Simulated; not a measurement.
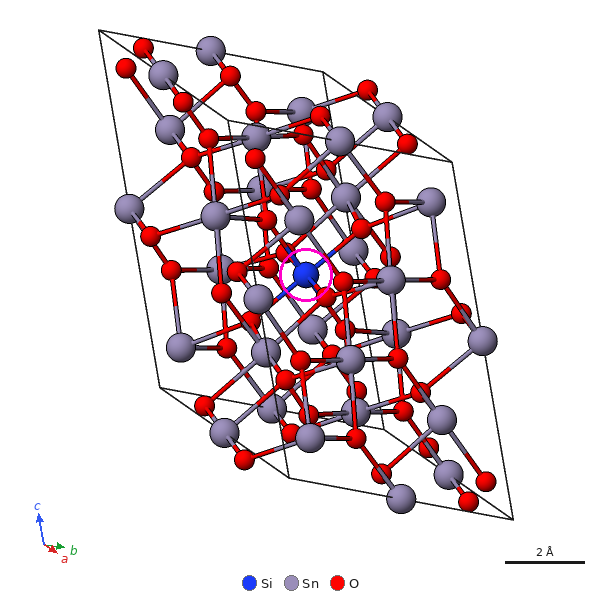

Drawn in the ball-and-stick manner and seen slightly off an axis. One supercell is outlined, and atoms on its boundary appear in each equivalent place. The host is SnO2, in a cell of 48 sites, and the cell carries a charge of +1. A ring marks the defect's site.

Spot the defect.

Answer. Silicon on a tin site (a substitutional impurity). It is bonded to six O in an octahedral arrangement at about 1.9 Å.

Method used: DFT PBE, scalar-relativistic, plane waves, PAW. It ran with plane-wave cutoff 420 eV, 2×2×2 k-mesh, Gaussian smearing of 0.01 eV, collinear spins.

Is a magnetic moment found?

Answer. Yes, 1.0 μB in the cell.

The atoms were relaxed in the host's cell with DFT PBE, scalar-relativistic, plane waves, PAW.

A run of the PBE relaxation behind this (48 atoms in its input) took 3 min (wall time) on 4 threads of Intel Xeon Platinum 8488C (Sapphire Rapids), with a peak memory of 3.2 GiB. The machine was shared, so the time is rough. The program was a development build.
